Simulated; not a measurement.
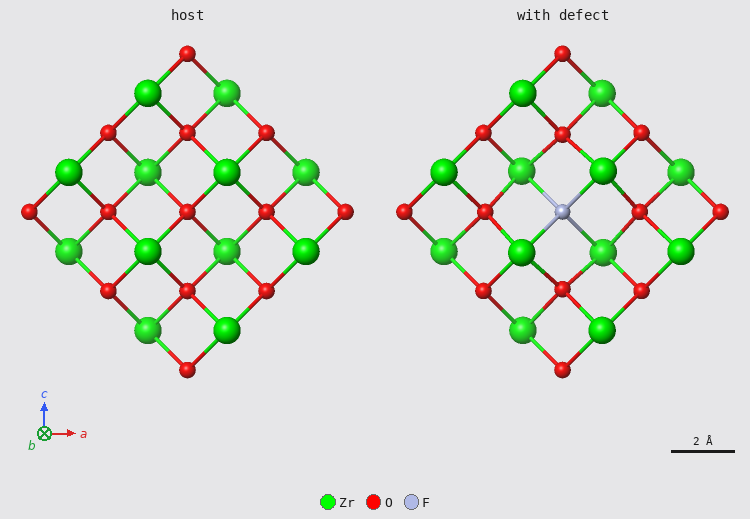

Left: perfect ZrO2. Right: the same region with one point defect, after relaxing the atoms in a supercell of 24 sites. A ball-and-stick model of the atoms within 5.4 Å of one point, in a slice 3.4 Å thick across the line of sight, seen along the b axis.

Computed with an electronic-structure code, DFT, PBE, plane-wave PAW, default files, scalar-relativistic. (plane-wave cutoff 420 eV; k-point mesh 3 × 3 × 3; occupations fermi dirac; smearing width 0.01 eV; no spin polarisation) A uniform background neutralises the charged cell. The axes drawn are those of the host's conventional cell.

Question: What kind of defect was made?

Answer: An oxygen atom is replaced by fluorine.

The charge state of the cell is +1.

Question: What does the relaxation do around it?

Answer: In the host the O atom has 4 Zr at 2.20 Å, 6 O at 2.54 Å; the F atom ends with 4 Zr at 2.26 Å, 6 O at 2.48 Å. Of the host's atoms, a zirconium atom moves furthest from its site, by 0.07 Å. Relaxing the atoms from the host's sites lowers the energy by 0.61 eV.

Limits of the set-up: the periodic images lie only 7.2 Å apart, so the values are limited by the cell's size; the cell is charged, on a uniform background, and energies carry no finite-size correction.

Cost: a run of the calculation behind this (24 atoms in its input) took 56 s of wall time on one thread of Arm Neoverse V1. The command was `dft run input.yaml --threads 1 --pin off --max-ram 2560MiB --backend cpu --events-out ev --progress --plain --runs-dir out`. The machine was shared, so the time is rough. The program was a development build.
